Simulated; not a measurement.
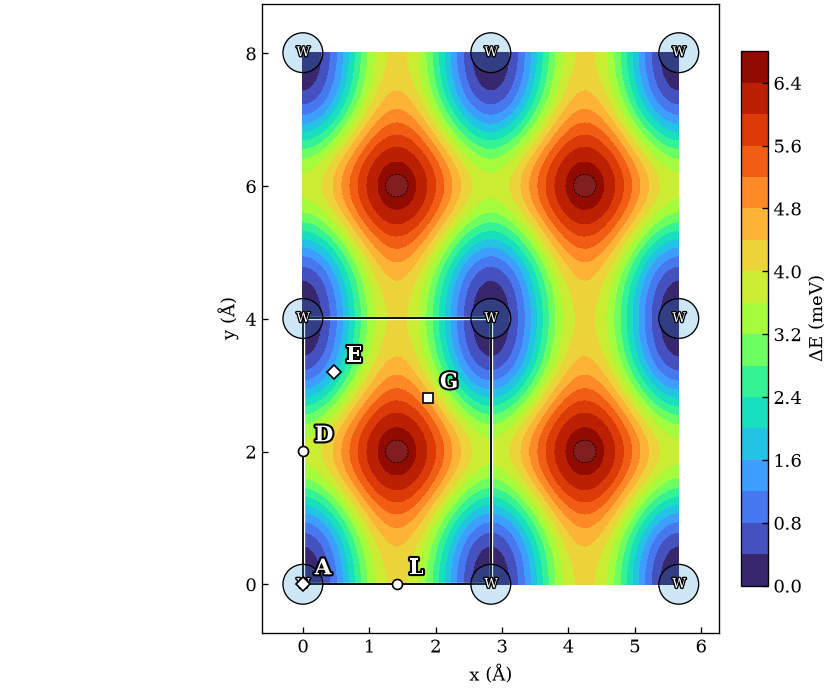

CO on a W(110) slab cut from the Fm-3m phase, its upper half relaxed before the scan (16 atoms of substrate and one adsorbate in a 2 × 2 cell). CO (O end down) is moved over the surface cell at a fixed height above a rigid substrate; the origin of the map has the adsorbate above W13; the height is held at 3.70 Å. Places are given modulo a cell vector. The map is drawn in real space over the plane of the surface. Grid: 6 × 10 points; 24 points were computed and 36 follow by symmetry. Places are given in fractions of the 1 × 1 surface cell. Energies: meV, counted from the lowest grid point. At a fixed height the lowest place need not be the adsorption site. The runs have no spin polarisation; a magnetic state may lie lower. These are results of DFT PBE+D3(BJ), scalar-relativistic, plane waves, PAW, not measurements. Settings: cutoff 420 eV, k-mesh 5×4×1, gaussian smearing 0.1 eV, no spin polarisation.

Drawn: filled contours, labelled circles for the atoms of the top layer and small ones for the second layer, the outline of one cell of the 2 × 2 shown, lettered points. Between grid points the surface is interpolated.

Question: What kind of point is each of A, D, E, G, L: minimum, saddle, maximum or slope?

Answer: A: minimum; D: saddle point; E: on a slope; G: on a slope; L: saddle point. (In these two coordinates alone; a stationary point may lie a little off the grid point.)

Question: Rank the lettered points by energy, lowest first.

Answer: A (0.00 meV), E (1.79 meV), D (3.71 meV), L (4.10 meV), G (4.63 meV).

PAW datasets: the set soft_1.

Timing: the run behind this (18 atoms in its input) took 14 min on 4 threads of Intel Xeon 6975P-C (Granite Rapids). Command: `dft run input.yaml --threads 4 --pin off --max-ram 12288MiB --backend cpu --events-out ev --progress --plain --runs-dir out`. The host was shared, so the time is rough. The program was a development build.
